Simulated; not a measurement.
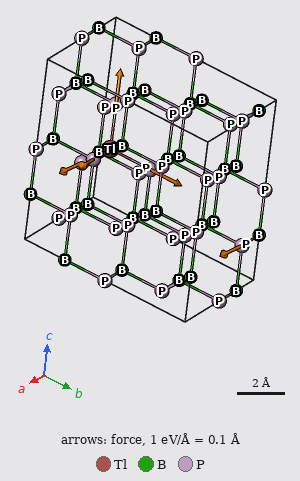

Starting geometry of a defect cell of composition TlB₁₅P₁₆ with the computed forces as orange arrows. A ball-and-stick model of the cell of the calculation (origin shifted), seen slightly off an axis.

Case: Tl on a B site (a), charge +0, atoms relaxed at the host's cell.

These are results of DFT PBE, scalar-relativistic, plane waves, PAW, not measurements.

Input
```yaml
crystal:
  lattice:
    - [-4.5481928018, -4.5481928018, 4.5481928018]
    - [4.5481928018, -4.5481928018, -4.5481928018]
    - [4.5481928018, 4.5481928018, 4.5481928018]
  atoms:
    - { symbol: Tl, position: [0.25, 0.5, 0.25] }
    - { symbol: B, position: [0.0, 0.5, 0.5] }
    - { symbol: B, position: [0.5, 0.25, 0.25] }
    - { symbol: B, position: [0.25, 0.25, 0.5] }
    - { symbol: B, position: [0.0, 0.25, 0.75] }
    - { symbol: B, position: [0.75, 0.5, 0.75] }
    - { symbol: B, position: [0.5, 0.5, 0.0] }
    - { symbol: B, position: [0.0, 0.75, 0.25] }
    - { symbol: B, position: [0.75, 0.0, 0.25] }
    - { symbol: B, position: [0.5, 0.0, 0.5] }
    - { symbol: B, position: [0.25, 0.0, 0.75] }
    - { symbol: B, position: [0.0, 0.0, 0.0] }
    - { symbol: B, position: [0.75, 0.25, 0.0] }
    - { symbol: B, position: [0.75, 0.75, 0.5] }
    - { symbol: B, position: [0.5, 0.75, 0.75] }
    - { symbol: B, position: [0.25, 0.75, 0.0] }
    - { symbol: P, position: [0.25, 0.75, 0.25] }
    - { symbol: P, position: [0.0, 0.75, 0.5] }
    - { symbol: P, position: [0.5, 0.5, 0.25] }
    - { symbol: P, position: [0.25, 0.5, 0.5] }
    - { symbol: P, position: [0.0, 0.5, 0.75] }
    - { symbol: P, position: [0.75, 0.75, 0.75] }
    - { symbol: P, position: [0.5, 0.75, 0.0] }
    - { symbol: P, position: [0.0, 0.0, 0.25] }
    - { symbol: P, position: [0.75, 0.25, 0.25] }
    - { symbol: P, position: [0.5, 0.25, 0.5] }
    - { symbol: P, position: [0.25, 0.25, 0.75] }
    - { symbol: P, position: [0.0, 0.25, 0.0] }
    - { symbol: P, position: [0.75, 0.5, 0.0] }
    - { symbol: P, position: [0.75, 0.0, 0.5] }
    - { symbol: P, position: [0.5, 0.0, 0.75] }
    - { symbol: P, position: [0.25, 0.0, 0.0] }
  host:
    lattice:
      - [0.0, 2.2740964009, 2.2740964009]
      - [2.2740964009, 0.0, 2.2740964009]
      - [2.2740964009, 2.2740964009, 0.0]
    atoms:
      - { symbol: B, position: [0.0, 0.0, 0.0] }
      - { symbol: P, position: [0.25, 0.25, 0.25] }
basis:
  ecutwfc: 420
  xc_grid: 2
kpoints:
  mp_grid: { grid: [3, 3, 3], shift: [0.0, 0.0, 0.0] }
hamiltonian:
  xc: pbe
scf:
  occupations: { method: gaussian, width: 0.01 }
output:
  forces: true
  stress: false
  eigenvalues: true
  charged_corrections:
    defect_position: [0.25, 0.5, 0.25]
    epsilon: [[9.2563, 0.0, 0.0], [0.0, 9.2563, 0.0], [0.0, 0.0, 9.2563]]
  write_density: true
  write_potential: true
  elf: true
  volumetric_format: npy
relax:
  adjacent_minimum: "off"
  f_tol: 0.025
  max_steps: 45
```

Launched with:
```bash
dft run input.yaml --threads 4 --pin off --max-ram 8192MiB --backend cpu --events-out ev --progress --plain --runs-dir out
```

**What follows when this structure is relaxed?**

It isn't relaxed: the largest force vector, on P atoms, is 15.75 eV/Å. The atoms end up moving mostly along the starting forces (cosine between the two patterns 0.93). The largest moves, 0.38 Å, are those of P17, P19, P20 and P28. P17 goes along +b. Largest moves by element: P 0.38 Å, B 0.08 Å. Tl stays in place. The cell doesn't change. Some distances before and after: Tl1–P17 1.969 → 2.350 Å, B10–P17 1.969 → 1.926 Å, B10–P30 1.969 → 1.982 Å. Bond angles that change, for instance: P20–B15–P23 109.5° → 100.2°, Tl1–P28–B5 109.5° → 100.3°, B5–P28–B12 109.5° → 116.8°. Over 5 geometry steps the energy falls by 9.741 eV per cell of the calculation. The largest force component goes from 9.1 to 0.00053 eV/Å.

Limits of the set-up: the periodic images lie only 7.9 Å apart, so the values are limited by the cell's size.

The PBE relaxation behind this (32 atoms in its input) took 22 s on 4 threads of Intel Xeon Platinum 8581C (Emerald Rapids), with a peak memory of 1.1 GiB. The machine was shared, and the program was a development build.
